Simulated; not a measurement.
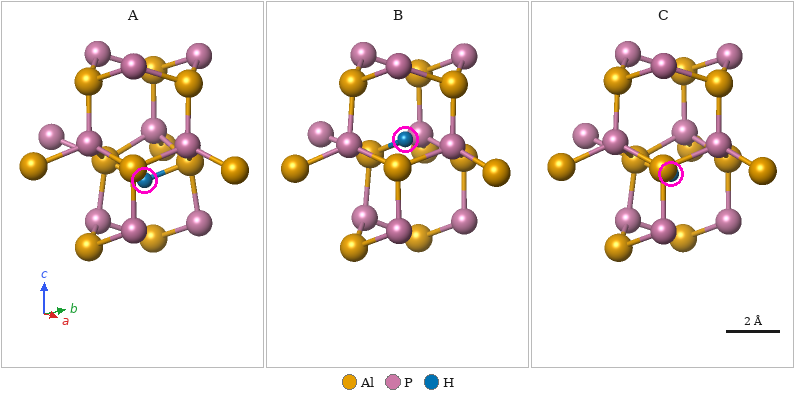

3 geometries from a converged minimum-energy path of a defect cell of composition Al16P16H (cell charge −1) (33 atoms in the cell), shuffled. Style: ball-and-stick. Shown: the atoms within 4.6 Å of the middle of the path, slightly off an axis. The moving atom is ringed, with any periodic copies. Bonds to atoms that aren't drawn are left out.

The calculation used DFT PBEsol, scalar-relativistic, plane waves, PAW. Settings: plane-wave cutoff 420 eV; k-point mesh 2 × 2 × 2; Gaussian smearing 0.02 eV; 5 movable images; climbing image.

Q: Which of them lies highest in energy?

A: B. In order along the path, whose images run from 0 to 6: A (image 0, 0.00 eV), C (image 1, +0.11 eV), B (image 3, +1.21 eV). The H atom travels furthest, 3.18 Å from end to end, along +c, on a path that bends up to 0.24 Å away from the straight line. At the highest image its nearest neighbour (Al) is 1.86 Å away, against 1.89 Å at the start, and the surrounding atoms stand up to 0.27 Å off the mean of their end positions.

Limits of the set-up: the periodic images lie only 7.7 Å apart, so the values are limited by the cell's size; the cell is charged, on a uniform background, and energies carry no finite-size correction.

Cost: 17 min on 4 threads of Arm Neoverse V1, with other jobs on the host, peak memory 3.5 GiB.
